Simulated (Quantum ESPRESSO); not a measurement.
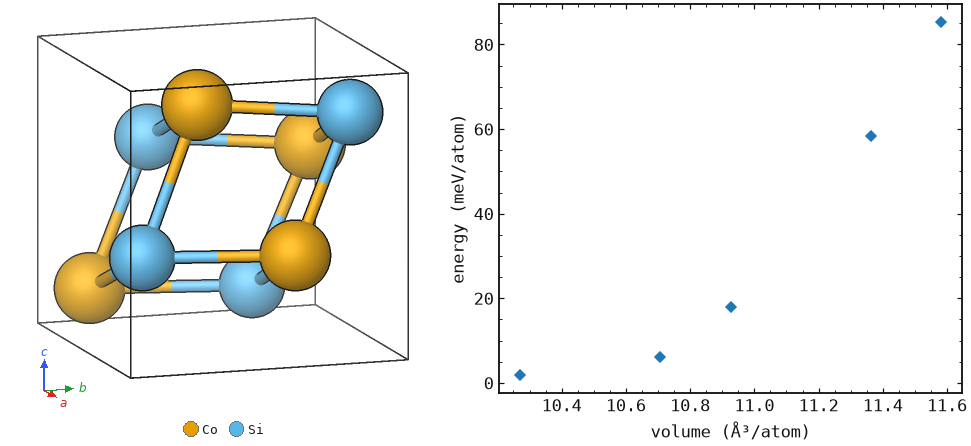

Plotted: energy against volume for CoSi, space group P2_13 (No. 198). The conventional cell is drawn beside the plot.

Cell as given: a = 4.438 Å, b = 4.438 Å, c = 4.438 Å, α = 90.00°, β = 90.00°, γ = 90.00°; 8 atoms.

Calculation (Quantum ESPRESSO 7.5): plane-wave DFT, collinear spins; energies at scaled volumes of the given cell, shape and fractions fixed, counted from the fit's minimum, third-order Birch-Murnaghan fit. Level: Q2D, collinear spin.

- k mesh: 3×3×3
- occupations: Fermi–Dirac
- smearing width: 0.05 eV
- potentials: PseudoDojo 0.4.1 SR PBE standard
- wave cutoff: 1306 eV
- density cutoff: 5225 eV

The points at volume 10.49 Å³/atom and 11.14 Å³/atom are left out of the plot. What values does the calculation give there?

```csv
volume (Å³/atom),energy (meV/atom)
10.49,0.37
11.14,35.66
```

Limits of the calculation: coarse k mesh; potentials made for another functional; the atomic fractions, and in a volume scan the shape, are frozen while scaling, which makes layered, chain and framework solids too stiff.

Time and hardware: the Q2D equation of state behind this (8 atoms in its input) needed 15 min (wall time) on one thread of Arm Neoverse V1. The command was `OMP_NUM_THREADS=1 pw.x -in pw.in > pw.out`. The host was shared, so the time is rough.
